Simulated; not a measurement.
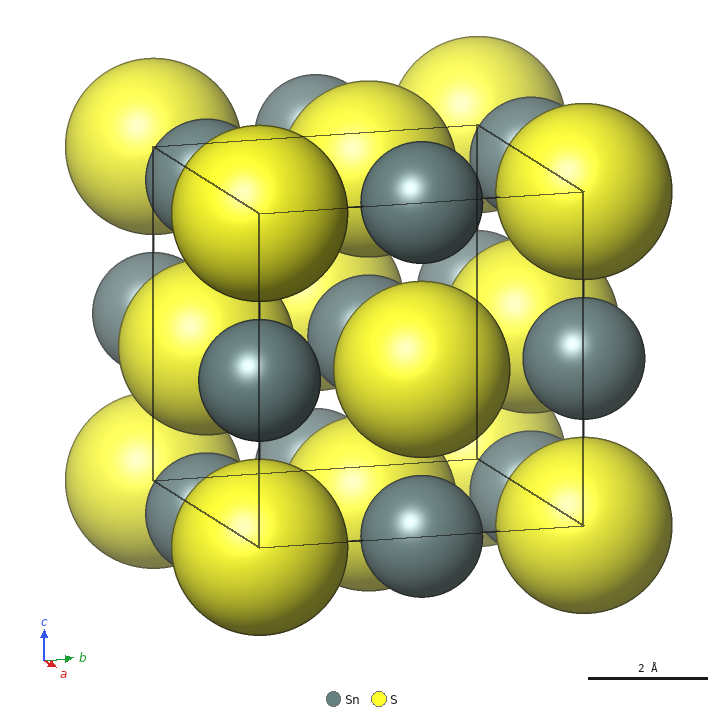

Space-filling drawing of the structure, looking slightly off an axis. Lines trace the edges of the conventional unit cell.

SnS, rock salt (NaCl type), space group Fm-3m (No. 225), a = 5.768 Å, b = 5.768 Å, c = 5.768 Å, α = 90.00°, β = 90.00°, γ = 90.00°. The initial geometry was a structure as deposited in the Crystallography Open Database. Earlier steps of the study may have refined or changed the cell and positions. A calculation with the program used it as input.

This one geometry was computed with an electronic-structure code (DFT, plane waves, PAW) at four levels of theory: PBE+D3(BJ), PBE+D3(BJ) with spin-orbit coupling, r2SCAN and PBEsol.

> Which level gives the highest pressure at this volume, and what does that say about its equilibrium volume?

Highest: r2SCAN (1.2 GPa), which points to the largest equilibrium volume. Lowest, with the smallest volume: PBEsol (-0.9 GPa). Levels within 0.5 GPa of each other can't be told apart.

> How does the band gap change with the level of theory?

PBE+D3(BJ): a metal; r2SCAN: a metal; PBEsol: a metal; PBE+D3(BJ) with spin-orbit coupling: a gap of 0.32 eV, direct.

> Collect the results in a table.

| level | cutoff (eV) | k-mesh of the run's cell | gap (eV) | pressure (GPa) |
| --- | --- | --- | --- | --- |
| PBE+D3(BJ) | 420 | 8×8×8 | metal | 0.0 |
| PBE+D3(BJ) with spin-orbit coupling | 420 | 8×8×8 | 0.32 | -0.1 |
| r2SCAN | 500 | 8×8×8 | metal | 1.2 |
| PBEsol | 420 | 8×8×8 | metal | -0.9 |

Gaps are taken on the k-mesh, the band path or extra points of each run.

Wall time of the runs with 2 atoms in the input: PBE+D3(BJ) single point, 11 s; PBEsol single point, 12 s; r2SCAN single point, 18 s; PBE+D3(BJ) single point with spin-orbit coupling, 18 s. They ran on one thread of Arm Neoverse V1. Launch command: `dft run input.yaml --threads 1 --pin off --max-ram 2560MiB --backend cpu --events-out ev --progress --plain --runs-dir out`. This isn't a like-for-like benchmark. The hosts were shared, and the program was a development build.
